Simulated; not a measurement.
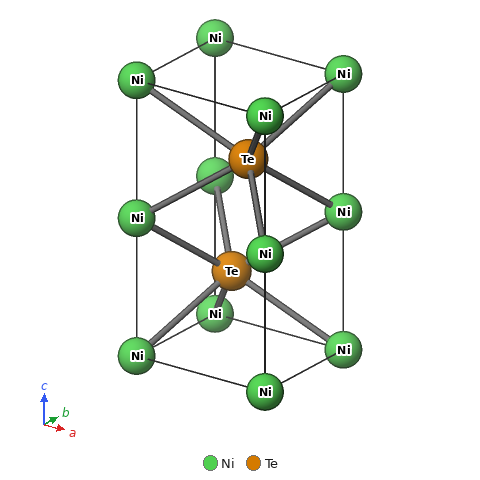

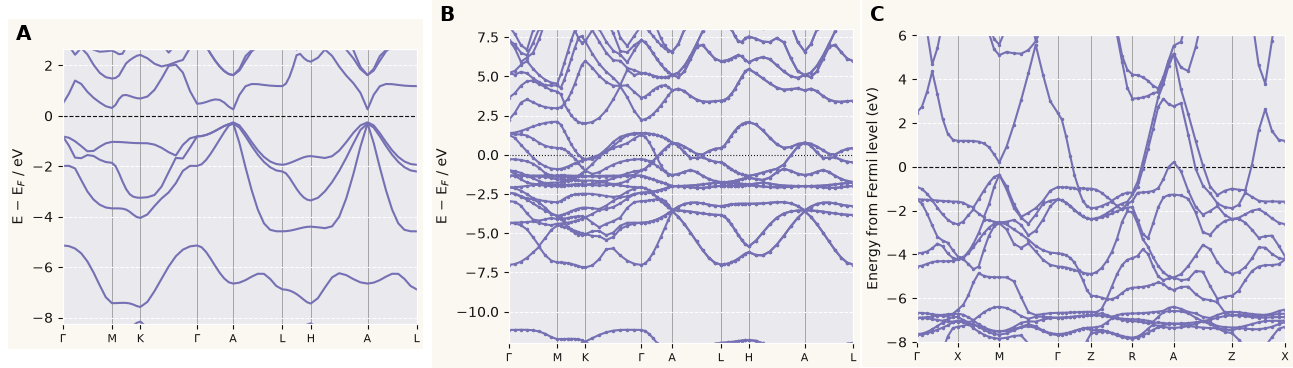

The first picture shows a structure, the second three computed band structures of different materials (energies from the Fermi level, put mid-gap where there is a gap). The structure was calculated with DFT, PBE, all-electron LAPW, scalar-relativistic, spin-polarised.

**Which plot belongs to the structure shown?**

B. The structure is NiTe, space group P6_3/mmc (No. 194), 4 atoms in the cell, and the calculation gives a metal. The others: A is SrGaGeH, space group P3m1 (No. 156), 4 atoms in the cell (PBE, gap 0.5 eV); C is ZnPt, space group P4/mmm (No. 123), 2 atoms in the cell (PBE, metal).

Run times: 3 timed runs behind this (inputs of 2 to 4 atoms) took 22 s to 2.7 min of wall time each, on one thread (processor not recorded). The program was a development build.
